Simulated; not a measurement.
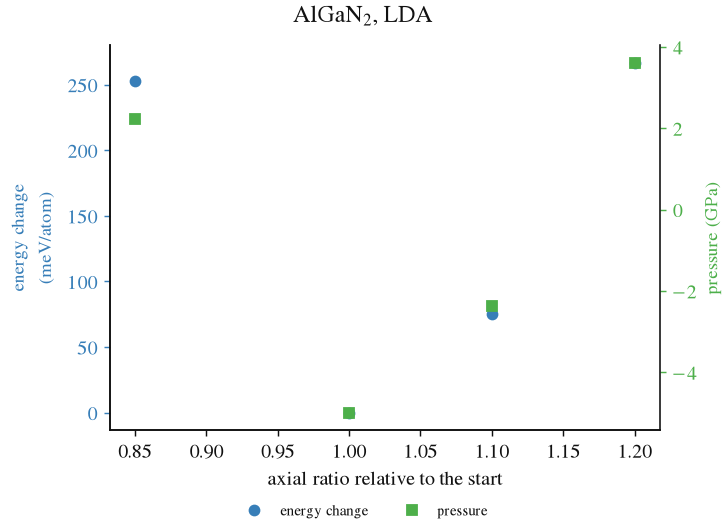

The figure shows the energy change and pressure against relative axial ratio for AlGaN₂, space group P3m1 (No. 156).

Structure:
```
CELL_PARAMETERS angstrom
3.14528 0.00000 0.00000
-1.57264 2.72389 0.00000
0.00000 0.00000 5.09689
ATOMIC_POSITIONS crystal
Al 0.00000 0.00000 0.99926
Ga 0.66667 0.33333 0.49717
N 0.66667 0.33333 0.11180
N 0.00000 0.00000 0.62816
```

Computed with an electronic-structure code: deformation of a crystal at fixed volume, lengths along the axis scaled against those across it, fractional coordinates fixed, by plane-wave density functional theory with PAW datasets, free energies less that of the undisturbed cell, pressure positive in compression; scalar-relativistic. Level: LDA, no spin polarisation.

wave cutoff 420 eV; k mesh 9×9×6; occupations Gaussian; smearing width 0.05 eV; k shift (0, 0, 0) (mesh steps); start as given; path axial; axis direction (0, 0, 1) (Cartesian unit vector).

The point at relative axial ratio 0.92 is left out of the plot. What does the calculation give there?

```tsv
axial ratio relative to the start	energy change (meV/atom)	pressure (GPa)
0.92	64	-3.311
```

Keep in mind: odd k mesh can miss points on the zone edge; reference crystal is not relaxed; the atomic fractions, and in a volume scan the shape, are frozen while scaling, which makes layered, chain and framework solids too stiff.

Timing: 5 of the runs behind this (LDA single point; inputs of 4 atoms) took 4.3 to 6.3 s of wall time each (median 4.8 s), on one thread of Intel Xeon Platinum 8488C (Sapphire Rapids). Launch command: `dft run input.yaml --threads 1 --pin off --max-ram 2560MiB --backend cpu --events-out ev --progress --plain --runs-dir out`. The hosts were shared, and the program was a development build.
